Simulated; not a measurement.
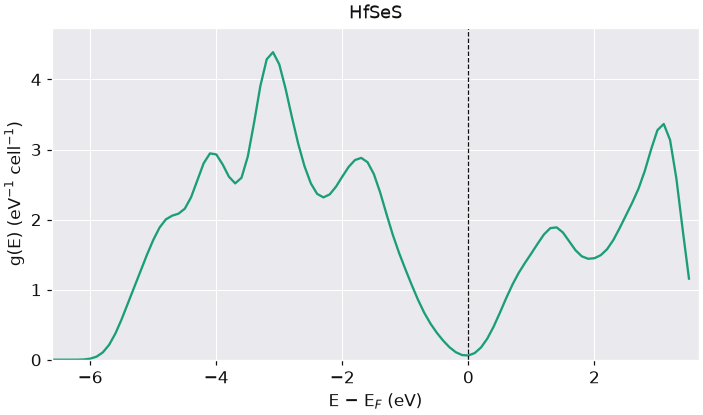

Density of states. Energies are counted from the Fermi level. The DOS curve is built from the levels of the k mesh with Gaussians 0.55 eV wide, which also blur the band edges; ripples of that width can come from the mesh.

System: HfSeS, space group P3m1 (No. 156), 3 atoms in the cell, relaxed with r2SCAN+rVV10; a = 3.690 Å, c = 6.049 Å (hexagonal axes).

Level of theory: PBE, built-in PAW set, no spin polarisation, no spin-orbit coupling, 12×12×4 k mesh, 420 eV cutoff, Fermi-Dirac smearing of 0.02 eV.

> Metal or insulator, going by the density of states?

There is a gap; over the k points computed it is 0.70 eV (indirect; the smallest direct gap on the k mesh is 1.61 eV).

> Where is the tallest peak of the filled states in the window?

Within the window shown, the tallest peak of the filled states lies 2.8 eV under the valence-band top, at about 4.4 states per eV and cell.

Spin-orbit coupling is left out, which matters for Hf and Se. LDA, GGA and most meta-GGA functionals understate gaps. The cell comes from a database of computed structures, and whether it is the stable form of this composition wasn't checked.

Cost: the PBE band structure behind this (3 atoms in its input) needed 22 s (wall time) on 2 threads of Arm Neoverse N1. Command: `dft run input.yaml --threads 2 --pin off --max-ram 2211MiB --backend cpu --events-out ev --progress --plain --runs-dir out`. The host was shared, and the program was a development build.
